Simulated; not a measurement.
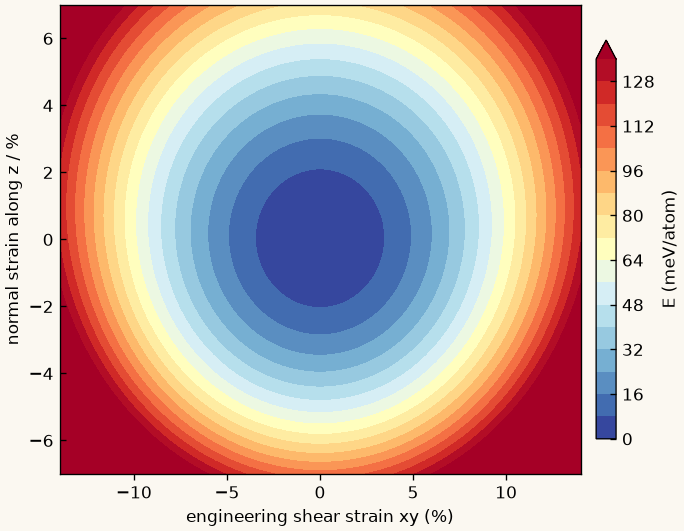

Energy landscape of Ta2N (P-3m1, No. 164; 3 atoms in the cell). The energy is mapped over two homogeneous strains (x along [1 0 0], y along [1 2 0], z along [0 0 1] of the conventional cell). First axis: engineering shear strain xy. Second axis: normal strain along z. Nothing is relaxed (fractional coordinates fixed). The grid has 9 × 9 points; 45 points were computed and 36 follow by symmetry. Points are written as (first, second). Energies are in meV/atom, from the lowest grid point. Method: DFT PBEsol, scalar-relativistic, plane waves, PAW. Settings: cutoff 520 eV, k-mesh 15×15×8 in the order of the run's cell vectors, gaussian smearing 0.15 eV, no spin polarisation.

Drawn: filled contours, one colour for all values above the top of the scale. Between grid points the surface is interpolated. 

Q: What does the map say about the system?

A: The lowest grid point is at (0.0 %, 0.00 %). It is the only kind of minimum in the scanned range. The highest grid point, (−14.0 %, −7.00 %), lies 263 meV/atom above the lowest. Round the minimum the two coordinates are nearly uncoupled.

The whole map (45 points run) took 8.5 min on 2 threads of Intel(R) Xeon(R) 6975P-C (Granite Rapids), on a shared host.

PAW datasets: the set soft_1.
